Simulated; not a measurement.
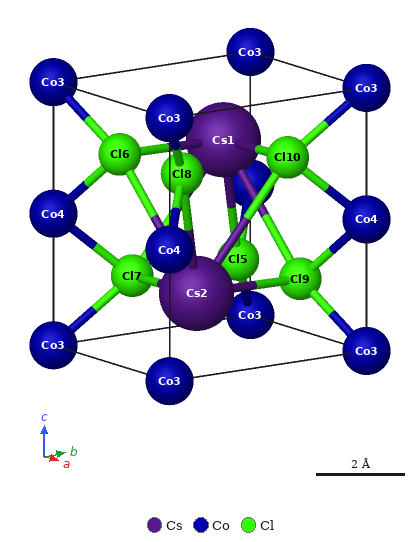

Fig. 1: The structure (ball-and-stick view of the cell of the calculation, seen slightly off an axis; atoms are numbered from 1 in the order of the input). An atom can appear more than once, as a periodic image.

**Run report: CsCoCl$_{3}$, single-point calculation (part 1 of 4)**

System: CsCoCl$_{3}$ (P6₃/mmc, 10 atoms in the cell).
Method: DFT PBE+U+J, scalar-relativistic, plane waves, PAW, U = 8 eV, J = 0.7 eV on Co atom 3 d; U = 8 eV, J = 0.7 eV on Co atom 4 d, spin-polarised.

The structure derives from an entry of the Crystallography Open Database. It belongs to a series of runs on one base structure; here: random orbitals: random, high filling. Figures and captions count atoms from 1; the log counts them from 0 in places.

**Input file**
```yaml
crystal:
  lattice:
    - [7.20190061, 0.0, 0.0]
    - [-3.6009503, 6.23702888, 0.0]
    - [0.0, 0.0, 6.03149991]
  atoms:
    - { symbol: Cs, position: [0.3333333333, 0.6666666667, 0.75] }
    - { symbol: Cs, position: [0.6666666667, 0.3333333333, 0.25] }
    - { symbol: Co, position: [0.0, 0.0, 0.0], spin: 3.0 }
    - { symbol: Co, position: [0.0, 0.0, 0.5], spin: -3.0 }
    - { symbol: Cl, position: [0.1545, 0.8455, 0.25] }
    - { symbol: Cl, position: [0.309, 0.1545, 0.75] }
    - { symbol: Cl, position: [0.1545, 0.309, 0.25] }
    - { symbol: Cl, position: [0.8455, 0.1545, 0.75] }
    - { symbol: Cl, position: [0.691, 0.8455, 0.25] }
    - { symbol: Cl, position: [0.8455, 0.691, 0.75] }
basis:
  ecutwfc: 420
  ecutrho_ratio: 4
kpoints:
  mp_grid: { grid: [3, 3, 3] }
hamiltonian:
  xc: pbe
  hubbard:
    sites:
      - { site: 2, l: d, u: 8.0, j: 0.7, starting_ns: [{ spin: up, occupation_matrix: s2up }, { spin: down, occupation_matrix: s2down }] }
      - { site: 3, l: d, u: 8.0, j: 0.7, starting_ns: [{ spin: up, occupation_matrix: s3up }, { spin: down, occupation_matrix: s3down }] }
    double_counting: amf
    occupation_matrices:
      s2up:
        matrix:
          - [0.97, 0.0, 0.0, 0.0, 0.0]
          - [0.0, 0.97, 0.0, 0.0, 0.0]
          - [0.0, 0.0, 0.97, 0.0, 0.0]
          - [0.0, 0.0, 0.0, 0.97, 0.0]
          - [0.0, 0.0, 0.0, 0.0, 0.97]
      s2down:
        matrix:
          - [0.89223, 0.19905, 0.14948, 0.01228, -0.07559]
          - [0.19905, 0.27015, -0.2989, 0.18622, -0.10689]
          - [0.14948, -0.2989, 0.58732, -0.29625, 0.13286]
          - [0.01228, 0.18622, -0.29625, 0.1845, -0.08137]
          - [-0.07559, -0.10689, 0.13286, -0.08137, 0.0658]
      s3up:
        matrix:
          - [0.51055, -0.30382, -0.11682, 0.11295, 0.32661]
          - [-0.30382, 0.21726, 0.15674, -0.06774, -0.1644]
          - [-0.11682, 0.15674, 0.83046, -0.0064, 0.27356]
          - [0.11295, -0.06774, -0.0064, 0.04654, 0.0844]
          - [0.32661, -0.1644, 0.27356, 0.0844, 0.39518]
      s3down:
        matrix:
          - [0.97, 0.0, 0.0, 0.0, 0.0]
          - [0.0, 0.97, 0.0, 0.0, 0.0]
          - [0.0, 0.0, 0.97, 0.0, 0.0]
          - [0.0, 0.0, 0.0, 0.97, 0.0]
          - [0.0, 0.0, 0.0, 0.0, 0.97]
    ns_hold: { iters: 12 }
scf:
  occupations: { method: gaussian, width: 0.05 }
  lower_state_search: "off"
  max_iter: 150
output:
  forces: true
  stress: true
  eigenvalues: true
  populations: true
  hubbard: { sites: [{ site: 2, l: d }, { site: 3, l: d }] }
  write_density: true
  write_potential: true
  elf: true
  volumetric_format: npy
magnetization:
  spin_polarized: true
```

Machine: 8 threads of Intel Xeon @ 2.50GHz (Skylake/Cascade Lake), 32 GiB of memory available, shared host.

Launch command:
```bash
dft run input.yaml --threads 8 --pin off --max-ram 12288MiB --backend cpu --events-out ev --progress --plain --runs-dir out
```

**Output**
```
Warning: crystal.symmetry: narrowed to the stabiliser of the occupation matrices — unitary ops 12 → 2, anti-unitary 12 → 0; lowered by the specified shells (site 2, l: d), (site 3, l: d); largest admitted image defect 4.4e-16, smallest excluded 4.6e-1 — at a splitting's scale: the group the occupation matrices' own texture admits
Cs: projections on atomic orbitals take those of the free atom [Kr 4d10] 5s2 5p6 6s1, of charge +0.00 (hamiltonian.pseudopotentials.projection_atoms); the dataset's partial waves leave at most 8.5e-6 of an orbital's norm unspanned inside its sphere
Co: projections on atomic orbitals take those of the free atom [Ne] 3s2 3p6 3d7 4s2, of charge +0.00 (hamiltonian.pseudopotentials.projection_atoms); the dataset's partial waves leave at most 1.4e-6 of an orbital's norm unspanned inside its sphere
Cl: projections on atomic orbitals take those of the free atom [Ne] 3s2 3p5, of charge +0.00 (hamiltonian.pseudopotentials.projection_atoms); the dataset's partial waves leave at most 2.1e-7 of an orbital's norm unspanned inside its sphere
Engine: dft, x86_64-unknown-linux-gnu
Pseudopotentials: kind: paw
Pseudopotential: Cs, paw, valence charge 9, recommended cutoff 420 eV (normal), Cs.paw
Pseudopotential: Co, paw, valence charge 17, recommended cutoff 420 eV (normal), Co.paw
Pseudopotential: Cl, paw, valence charge 7, recommended cutoff 420 eV (normal), Cl.paw
Functional definition: PBE
  parameter kappa = 0.804
  parameter beta = 0.06672455060314922
  exchange = pbe_x(kappa = kappa, mu = beta*pi^2/3)
  correlation = pbe_c(beta = beta)
Crystal: 10 atoms, lattice volume = 270.926 Å³
Basis set: ecut = 420 eV, 5289 PW (Γ), exchange–correlation on 100×100×90 points (8 copies of the dense FFT grid, shifted against one another)
Bands: 60, of which v1, the nominal top of the filled ones, is band 47 counted from 1 (46 counted from 0)
Symmetry: 2 space group operations
k-points: 14 of 27
Non-local potential: Cs, projectors of the file, l = 0: 3, l = 1: 2, l = 2: 2, l = 3: 2
Non-local potential: Co, projectors of the file, l = 0: 3, l = 1: 2, l = 2: 3, l = 3: 1
Non-local potential: Cl, projectors of the file, l = 0: 2, l = 1: 2, l = 2: 2
PAW form: soft (Blöchl's): semilocal exchange-correlation on the pseudo side does not see the compensation charge
PAW one-centre angular grid: Cs, 194 points (default); XC on 64 Gauss nodes
PAW one-centre angular grid: Co, 590 points (default); XC on 64 Gauss nodes
PAW one-centre angular grid: Cl, 110 points (default); XC on 64 Gauss nodes
Initial density: superposition of atomic densities (chi_scale 0.1, normalization cell, long waves kept (reshape's long-wave potential 0.01 eV rms))
Starting moments: Σ|m| = 6 μB on 2 of 10 sites
Initial wavefunctions: pseudopotential atomic-orbital guess
Functional: x = pbe(κ = 0.804, μ = 0.2195149727645171), c = pbe(β = 0.06672455060314922)
```

Cost: the run behind this (10 atoms in its input) took 97 s of wall time on 8 threads of Intel Xeon Platinum 8259CL (Skylake/Cascade Lake). The machine was shared with other jobs. The program was a development build.
